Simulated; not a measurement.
**Single-point calculation of FeSi₂**

- system: FeSi₂ (3 atoms in the cell)
- method: DFT, PBEsol, PAW with the program's default frozen-core files, scalar-relativistic

The structure derives from an entry of the Crystallography Open Database. It belongs to a series of runs on one base structure; here: spiral at 1 of the way from GAMMA to M, PAW files.

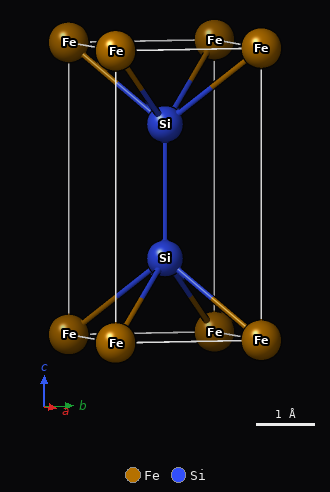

Figure 1. The input geometry (ball-and-stick view of the cell of the calculation, seen at an oblique angle).

Input
```yaml
crystal:
  lattice:
    - [2.684, 0.0, 0.0]
    - [0.0, 2.684, 0.0]
    - [0.0, 0.0, 5.128]
  atoms:
    - { symbol: Fe, position: [0.0, 0.0, 0.0], spin: 3.0, spin_axis: [1.0, 0.0, 0.0] }
    - { symbol: Si, position: [0.5, 0.5, 0.27] }
    - { symbol: Si, position: [0.5, 0.5, 0.73] }
magnetization:
  noncollinear: true
  spin_spiral: { q: [0.5, 0.5, 0.0] }
kpoints:
  mp_grid: { grid: [12, 12, 5] }
scf:
  occupations: { method: fermi_dirac, width: 0.03 }
  lower_state_search: "off"
hamiltonian:
  xc: pbesol
  pseudopotentials: { kind: paw }
output:
  eigenvalues: false
```

Machine: 2 threads of AMD EPYC (Zen 3), 32 GiB of memory available, shared host.

Command:
```bash
dft run input.yaml --threads 2 --pin off --max-ram 6144MiB --backend cpu --events-out ev --progress --plain --runs-dir out
```

Log
```
settings of this run that can trade accuracy for cost: output.eigenvalues: false. Do not mix this run's numbers with those of runs without the same settings; the input reference describes each key
Engine: dft, x86_64-unknown-linux-gnu
Pseudopotentials: kind: paw
Pseudopotential: Fe, paw, valence charge 16, recommended cutoff 420 eV (normal), Fe.paw
Pseudopotential: Si, paw, valence charge 4, recommended cutoff 420 eV (normal), Si.paw
Functional definition: PBEsol
  exchange = pbesol_x
  correlation = pbesol_c
Crystal: 3 atoms, lattice volume = 36.941 Å³
Basis set: ecut = 420 eV, 741 PW (Γ)
Bands: 32, of which v1, the nominal top of the filled ones, is band 24 counted from 1 (23 counted from 0)
Symmetry: 4 space group operations
k-points: 129 of 720
Spin spiral: q = (0.5, 0.5, 0) of the reciprocal vectors; moments are told in the frame that turns with it, a site's in that at the site
Non-local potential: Fe, projectors of the file, l = 0: 3, l = 1: 2, l = 2: 3, l = 3: 1
Non-local potential: Si, projectors of the file, l = 0: 2, l = 1: 2, l = 2: 2
PAW form: soft (Blöchl's): semilocal exchange-correlation on the pseudo side does not see the compensation charge
PAW frozen core: Fe, regenerated for the run's functional, and the local potential with it (the file was generated under x = pbe(κ = 0.804, μ = 0.2195149727645171), c = pbe(β = 0.06672455060314922))
PAW frozen core: Si, regenerated for the run's functional, and the local potential with it (the file was generated under x = pbe(κ = 0.804, μ = 0.2195149727645171), c = pbe(β = 0.06672455060314922))
PAW one-centre angular grid: Fe, 590 points (default); XC on 64 Gauss nodes
PAW one-centre angular grid: Si, 110 points (default); XC on 64 Gauss nodes
Initial density: superposition of atomic densities (chi_scale 0.1, normalization cell)
Starting moments: Σ|m| = 3 μB on 1 of 3 sites
Initial wavefunctions: pseudopotential atomic-orbital guess
Functional: x = pbesol(κ = 0.804, μ = 0.12345679012345678), c = pbesol(β = 0.046)
SCF iter   1: F=—  HF=-5693.715557 eV  |F-HF|=—  |Δ(HF+E_count)|=         —  Δρ=1.94e-1  dr2=7.53e0  dr2_m=3.56e0  ethr=3.10e-3  |M|=9.76e-1 ∫|m|=1.32e0 μB  |m|>n=0.0e0 m-floor=0.0e0 τ_xc=6.2e-3 mc-row=0.0e0  β_m=0.30  ⟨swp⟩=9.1  Hψ=26566  notcnv=0  defer=1
preconditioner: auto → none  [metal: Δε(μ)=0.034 eV  Ē_g=8.014 eV  σ=0.030 eV  W_gap=0.27  n_scr=8 (ndim 8)  ℏωp=24.4 eV  f_vac=0.000  D(μ)=2.26/eV (n_scr^D=20)]
SCF iter   2: F=—  HF=-5695.024059 eV  |F-HF|=—  |Δ(HF+E_count)|=    1.31e0  Δρ=2.37e-1  dr2=2.07e1  dr2_m=1.58e0  ethr=3.10e-3  |M|=1.14e0 ∫|m|=1.52e0 μB  |m|>n=0.0e0 m-floor=0.0e0 τ_xc=2.6e-3 mc-row=0.0e0  β_m=0.30  ⟨swp⟩=5.0  Hψ=11406  notcnv=0  defer=267
SCF iter   3: F=—  HF=-5693.084402 eV  |F-HF|=—  |Δ(HF+E_count)|=    1.94e0  Δρ=1.19e-1  dr2=4.53e-1  dr2_m=1.34e0  ethr=3.10e-3  |M|=8.90e-1 ∫|m|=1.20e0 μB  |m|>n=0.0e0 m-floor=0.0e0 τ_xc=1.8e-3 mc-row=0.0e0  β_m=0.30  ⟨swp⟩=4.7  Hψ=11236  notcnv=0  defer=235
SCF iter   4: F=—  HF=-5693.081767 eV  |F-HF|=—  |Δ(HF+E_count)|=   2.64e-3  Δρ=9.32e-2  dr2=3.80e-2  dr2_m=8.22e-1  ethr=1.89e-3  |M|=8.31e-1 ∫|m|=1.12e0 μB  |m|>n=0.0e0 m-floor=0.0e0 τ_xc=7.6e-4 mc-row=0.0e0  β_m=0.30  ⟨swp⟩=2.5  Hψ=6335  notcnv=0  defer=250
SCF iter   5: F=—  HF=-5693.136844 eV  |F-HF|=—  |Δ(HF+E_count)|=   5.51e-2  Δρ=7.88e-2  dr2=1.04e-2  dr2_m=5.87e-1  ethr=1.58e-4  |M|=7.48e-1 ∫|m|=1.01e0 μB  |m|>n=0.0e0 m-floor=0.0e0 τ_xc=4.2e-4 mc-row=0.0e0  β_m=0.30  ⟨swp⟩=3.1  Hψ=8366  notcnv=0  defer=250
SCF iter   6: F=—  HF=-5693.187076 eV  |F-HF|=—  |Δ(HF+E_count)|=   5.02e-2  Δρ=6.86e-2  dr2=2.68e-3  dr2_m=4.44e-1  ethr=4.35e-5  |M|=6.65e-1 ∫|m|=9.07e-1 μB  |m|>n=0.0e0 m-floor=0.0e0 τ_xc=3.1e-4 mc-row=0.0e0  β_m=0.30  ⟨swp⟩=3.6  Hψ=7499  notcnv=0  defer=247
SCF iter   7: F=—  HF=-5693.224974 eV  |F-HF|=—  |Δ(HF+E_count)|=   3.79e-2  Δρ=5.97e-2  dr2=1.16e-4  dr2_m=3.37e-1  ethr=1.12e-5  |M|=5.94e-1 ∫|m|=8.15e-1 μB  |m|>n=0.0e0 m-floor=0.0e0 τ_xc=2.4e-4 mc-row=0.0e0  β_m=0.30  ⟨swp⟩=3.3  Hψ=9132  notcnv=0  defer=241
SCF iter   8: F=—  HF=-5693.253559 eV  |F-HF|=—  |Δ(HF+E_count)|=   2.86e-2  Δρ=5.23e-2  dr2=3.43e-4  dr2_m=2.57e-1  ethr=4.85e-7  |M|=5.31e-1 ∫|m|=7.33e-1 μB  |m|>n=0.0e0 m-floor=0.0e0 τ_xc=1.9e-4 mc-row=0.0e0  β_m=0.30  ⟨swp⟩=3.2  Hψ=10636  notcnv=0  defer=235
Mixer restart at iter 8: flushing history
spin-set hold released at iteration 8 (site moments contracting): the magnetisation degrees of freedom join the quasi-Newton model from the next iteration; the mixer history was flushed
SCF iter   9: F=—  HF=-5693.275368 eV  |F-HF|=—  |Δ(HF+E_count)|=   2.18e-2  Δρ=4.58e-2  dr2=3.04e-4  dr2_m=1.98e-1  ethr=4.85e-7  |M|=4.76e-1 ∫|m|=6.59e-1 μB  |m|>n=0.0e0 m-floor=0.0e0 τ_xc=1.6e-4 mc-row=0.0e0  β_m=0.32  ⟨swp⟩=3.1  Hψ=9800  notcnv=0  defer=235
SCF iter  10: F=—  HF=-5693.363340 eV  |F-HF|=—  |Δ(HF+E_count)|=   8.80e-2  Δρ=2.96e-2  dr2=3.58e-1  dr2_m=6.92e-2  ethr=4.85e-7  |M|=2.75e-1 ∫|m|=3.86e-1 μB  |m|>n=0.0e0 m-floor=0.0e0 τ_xc=7.1e-5 mc-row=0.0e0  β_m=0.36  ⟨swp⟩=5.1  Hψ=15239  notcnv=0  defer=234
SCF iter  11: F=—  HF=-5693.354608 eV  |F-HF|=—  |Δ(HF+E_count)|=   8.73e-3  Δρ=4.38e-3  dr2=3.70e-3  dr2_m=2.00e-3  ethr=4.85e-7  |M|=5.70e-2 ∫|m|=9.28e-2 μB  |m|>n=0.0e0 m-floor=0.0e0 τ_xc=3.5e-5 mc-row=0.0e0  β_m=0.68  ⟨swp⟩=5.0  Hψ=15801  notcnv=0  defer=230
SCF iter  12: F=—  HF=-5693.356596 eV  |F-HF|=—  |Δ(HF+E_count)|=   1.99e-3  Δρ=1.96e-3  dr2=3.05e-4  dr2_m=4.11e-4  ethr=4.85e-7  |M|=2.50e-2 ∫|m|=4.14e-2 μB  |m|>n=0.0e0 m-floor=0.0e0 τ_xc=6.6e-6 mc-row=0.0e0  β_m=0.84  ⟨swp⟩=3.2  Hψ=9575  notcnv=0  defer=230
SCF iter  13: F=—  HF=-5693.357340 eV  |F-HF|=—  |Δ(HF+E_count)|=   7.44e-4  Δρ=8.06e-4  dr2=5.05e-4  dr2_m=1.87e-5  ethr=4.85e-7  |M|=5.65e-3 ∫|m|=9.02e-3 μB  |m|>n=0.0e0 m-floor=0.0e0 τ_xc=1.5e-7 mc-row=0.0e0  β_m=0.66  ⟨swp⟩=3.0  Hψ=9590  notcnv=0  defer=230
SCF iter  14: F=—  HF=-5693.357198 eV  |F-HF|=—  |Δ(HF+E_count)|=   1.42e-4  Δρ=1.60e-4  dr2=5.90e-6  dr2_m=2.72e-6  ethr=4.85e-7  |M|=1.82e-3 ∫|m|=3.04e-3 μB  |m|>n=0.0e0 m-floor=0.0e0 τ_xc=3.0e-8 mc-row=0.0e0  β_m=0.71  ⟨swp⟩=3.5  Hψ=9262  notcnv=0  defer=230
SCF iter  15: F=—  HF=-5693.357200 eV  |F-HF|=—  |Δ(HF+E_count)|=   2.61e-6  Δρ=4.87e-5  dr2=3.38e-7  dr2_m=2.61e-7  ethr=2.46e-8  |M|=5.01e-4 ∫|m|=8.52e-4 μB  |m|>n=0.0e0 m-floor=0.0e0 τ_xc=3.4e-9 mc-row=0.0e0  β_m=0.74  ⟨swp⟩=2.1  Hψ=6659  notcnv=0  defer=230
iter 16 did not close the SCF: its close was put off for a magnetic moment that had not settled (scf_convergence_deferred on its scf_iter line)
SCF iter  16: F=-5693.357201 eV  HF=-5693.357201 eV  |F-HF|=1.52e-8  |Δ(HF+E_count)|=   3.79e-7  Δρ=8.81e-6  dr2=1.26e-10  dr2_m=1.04e-8  ethr=4.17e-10  |M|=9.84e-6 ∫|m|=1.14e-4 μB  |m|>n=0.0e0 m-floor=0.0e0 τ_xc=1.3e-11 mc-row=0.0e0  β_m=0.87  ⟨swp⟩=2.1  Hψ=14759  notcnv=0
iter 17 did not close the SCF: its close was put off for a magnetic moment that had not settled (scf_convergence_deferred on its scf_iter line)
SCF iter  17: F=-5693.357201 eV  HF=-5693.357201 eV  |F-HF|=5.60e-10  |Δ(HF+E_count)|=   2.02e-8  Δρ=2.39e-6  dr2=1.42e-9  dr2_m=7.09e-10  ethr=1.00e-12  |M|=6.56e-6 ∫|m|=3.11e-5 μB  |m|>n=0.0e0 m-floor=0.0e0 τ_xc=8.3e-13 mc-row=0.0e0  β_m=0.93  ⟨swp⟩=1.5  Hψ=15853  notcnv=0
SCF iter  18: F=-5693.357201 eV  HF=-5693.357201 eV  |F-HF|=1.21e-10  |Δ(HF+E_count)|=   1.07e-9  Δρ=5.94e-7  dr2=1.26e-10  dr2_m=3.98e-12  ethr=1.00e-12  |M|=1.59e-6 ∫|m|=2.30e-6 μB  |m|>n=0.0e0 m-floor=0.0e0 τ_xc=2.6e-15 mc-row=0.0e0  ⟨swp⟩=2.0  Hψ=15104  notcnv=0
WARN: the starting moments were not kept: the SCF closed with an absolute magnetisation of 2.2e-6 μB, where they sum to 3 μB in size (1 site). That is at most 0.1 of that sum. Measured as dr2_m measures the in/out step, that magnetisation stands 6.7e-12 eV from none, at or under the dr2_threshold of 1.0e-7 eV: it is no larger than a step whose dr2_m would equal this threshold. The system may hold no moment; this SCF shows only that its start led to no more than that. To try another start: raise the starting moments (crystal.atoms[].spin, magnetization.per_species, magnetization.initial_magnetization, or on a non-collinear deck that types none of these the spinor_matrix: blocks that start its atoms; where the total moment is fixed, keep their sum and leave initial_magnetization as it is; typed ones take the place of any that the run laid by itself, positive ones on a crystal's lanthanoids without a Hubbard term where scf.initial_density.shell_occupations: [] is typed) or, if the notice of its spin-set hold's release reads "site moments contracting" or "site moments show no strong build", lengthen the hold (scf.mixing.spin_hold: { on: { confirm: 4 } }). Each may lead to a state that holds a moment. A second SCF, from the converged charge density, with the starting moments and any scf.initial_density.shell_occupations laid on it anew, would have followed, and was not run: the deck does not ask for one (magnetization.retry_lost_moments is false, the default). To let it run, set magnetization.retry_lost_moments: true and run the deck again, where that key's refused combinations let it; where memory then withholds it, that run's warning says so.
SCF 1 converged in 18 iterations: F = -5693.357201 eV  dr2 = 1.26e-10
  greatest PAW one-centre occupation: 1.001 electrons in one spin orbital (limit 2), on the Fe atom at site 0 (counted from 0), in its partial waves of l = 1
```

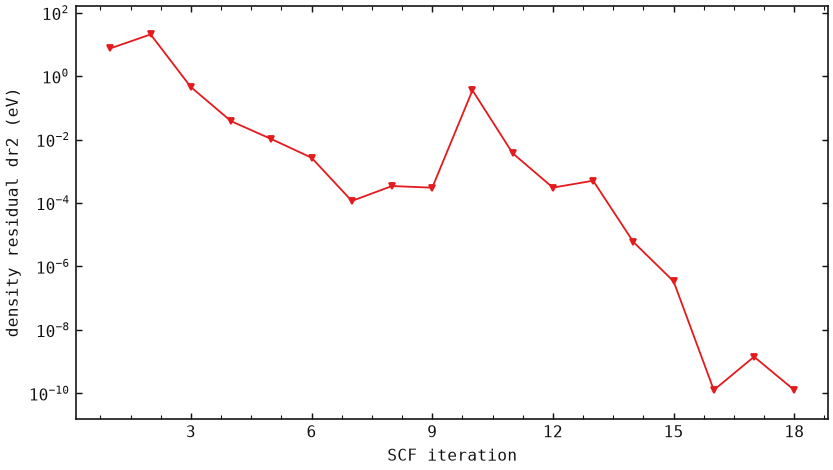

Figure 2. Convergence of the self-consistent field: density residual dr2 against the SCF iteration. The residual falls unevenly and jumps up by a factor of two or more 4 times on the way down.

```
SCF converged after 18 iterations
Magnetization: |M| = 0.0000 μB,  M = (+0.0000, +0.0000, +0.0000) μB
Absolute magnetization: 0.0000 μB (∫|m|, with the PAW one-centre terms)
  site 0: m = (+0.0000, +0.0000, +0.0000) μB, |m| = 0.0000 μB  (R = 0.97 Å)
  site 1: m = (+0.0000, +0.0000, +0.0000) μB, |m| = 0.0000 μB  (R = 0.97 Å)
  site 2: m = (+0.0000, +0.0000, +0.0000) μB, |m| = 0.0000 μB  (R = 0.97 Å)
Free energy (F): -5693.357201 eV
Harris-Foulkes:  -5693.357201 eV  (|F-HF|=1.21e-10)
Internal energy: -5693.353441 eV  (E = F + TS)
E sigma→0 (E₀):  -5693.355321 eV
Entropy (-TS):   -0.003760 eV (-1.253 meV/atom)
Fermi energy:    14.248500 eV
--- Per-component energies (eV) ---
  E_band       = -224.657757
  E_kinetic    = 448.204123
  E_local      = -3524.502954  (includes V_loc(G=0)·N_el)
  E_nonlocal   = 264.039763
  E_hartree    = 1570.307998
  E_xc         = -232.718269
  E_vxc        = -253.415628  (∫ρ·V_xc dr)
  E_paw        = -2330.823021  (= ΣΔE_a)
  E_vpaw       = -299.598968  (= ΣTr[D̂ρ^β])
  E_aug_tail   = 0.000800  (compensation charges beyond the density's cutoff)
  E_ewald      = -1888.104205
  E_core_change = 0.242323  (= ΣΔE_core)
  E_smearing   = -0.003760  (= −TS)
  E_closure    = -0.000000  (closes the sum)
  Σ components = -5693.357201   (vs F -5693.357201, Δ=0.00e0)
settings of this run that can trade accuracy for cost: output.eigenvalues: false. Do not mix this run's numbers with those of runs without the same settings; the input reference describes each key
```

Results in brief

```tsv
quantity	value
outcome	converged
space group (tolerance 0.01 Å)	P4/mmm (123)
electrons treated	24
free energy	−5693.3572 eV
Fermi energy	14.249 eV
net moment of the cell	0.00 μB
integrated absolute moment	0.00 μB
wall time	35 s (CPU time 70 s)
peak memory	0.61 GiB
```

Notes

The program warns: some starting moments were not kept.
